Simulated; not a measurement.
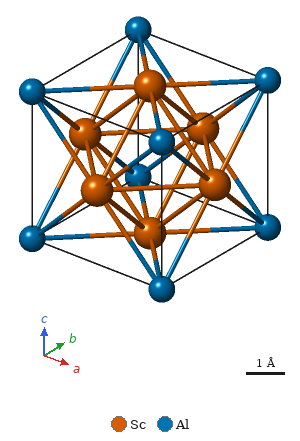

Lattice vibrations of a crystal of Sc3Al, space group Pm-3m (No. 221), at the zone centre. Style: ball-and-stick. Shown: the cell of the calculation, from a free direction.

Theory: DFT r2SCAN, scalar-relativistic, plane waves, PAW. (plane-wave cutoff 500 eV; k-point mesh 12 × 12 × 12; occupations gaussian; smearing width 0.15 eV; no spin polarisation)

Which optical modes does it have, at what frequencies, and is it stable there?

The calculation's cell holds 4 atoms, so there are 9 optical modes, in 3 levels. The optical modes span T₂u + 2T₁u. No level is unstable.

```
level  symmetry  frequency (cm⁻¹)         activity
    1       T₂u               190           silent
    2       T₁u               228  infrared-active
    3       T₁u               256  infrared-active
```

In this calculation the crystal has no gap, so free carriers would screen its infrared response.

The modes drawn as arrows (one member of each degenerate set):

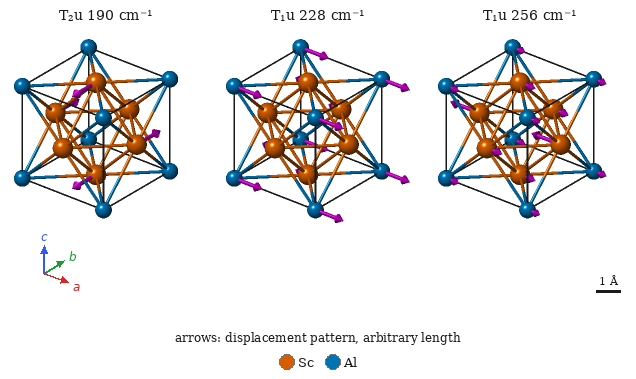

The r2SCAN phonon run behind this took 2.4 min (wall time) on 2 threads of Arm Neoverse V2, with a peak memory of 1.6 GiB. The command was `dft run input.yaml --threads 2 --pin off --max-ram 5120MiB --backend cpu --events-out ev --progress --plain --runs-dir out`. The host was shared, so the time is rough. The program was a development build.
